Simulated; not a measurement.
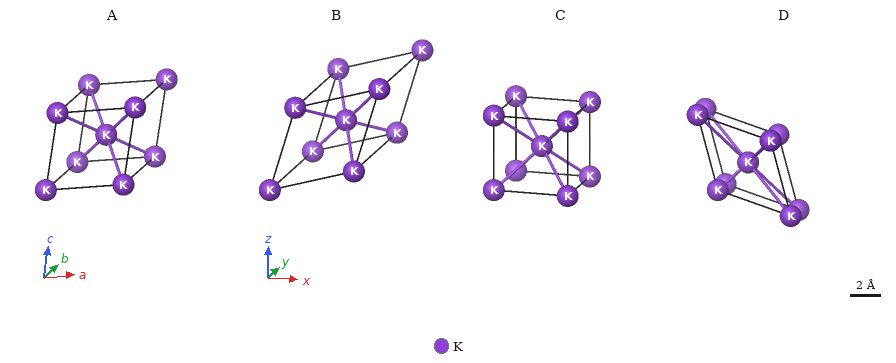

A scan of a crystal of K (Im-3m): the ratio of the cell's length along [111] to its lengths across, counted as 1 for the reference, is changed at fixed volume (a trigonal path), with the atoms kept at their fractional coordinates. x, y and z are the Cartesian axes of the input. Style: ball-and-stick. Shown: the conventional cell (2 times the calculation's cell), slightly off an axis. Lengths and directions refer to the drawn axes.

All numbers below come from DFT PBEsol, scalar-relativistic, plane waves, PAW. Set-up: plane-wave cutoff 420 eV; k-point mesh 14 × 14 × 14; occupations gaussian; smearing width 0.15 eV; no spin polarisation. Energies (free energies at the smearing named) are counted from the cell as listed in its source, which wasn't relaxed.

**Order these geometries by energy, lowest first.**

Lowest first: C (the relative ratio 1.00, 0 meV/atom), A (the relative ratio 1.41, 60 meV/atom), B (the relative ratio 2.00, 110 meV/atom), D (the relative ratio 0.50, 739 meV/atom). Over the whole scan: the lowest computed point lies at the relative ratio 1.00 (0 meV/atom). The end points stand at 739 meV/atom (0.50) and 110 meV/atom (2.00). The distortion takes the space group from Im-3m to R-3m, except for Pm-3m at 2.00. At the relative ratio 2.00 the cell of the drawing goes a 5.236 → 5.877 Å, b 5.236 → 5.877 Å, c 5.236 → 5.877 Å, α 90.0° → 60.0°, β 90.0° → 60.0°, γ 90.0° → 60.0°.

Run times: 10 of the runs behind this (PBEsol single point) took 3.2 to 10 s of wall time each (median 7.5 s), on one thread of Arm Neoverse V1 or Arm Neoverse V2. Launch command: `dft run input.yaml --threads 1 --pin off --max-ram 2560MiB --backend cpu --events-out ev --progress --plain --runs-dir out`. The hosts were shared, and the program was a development build.
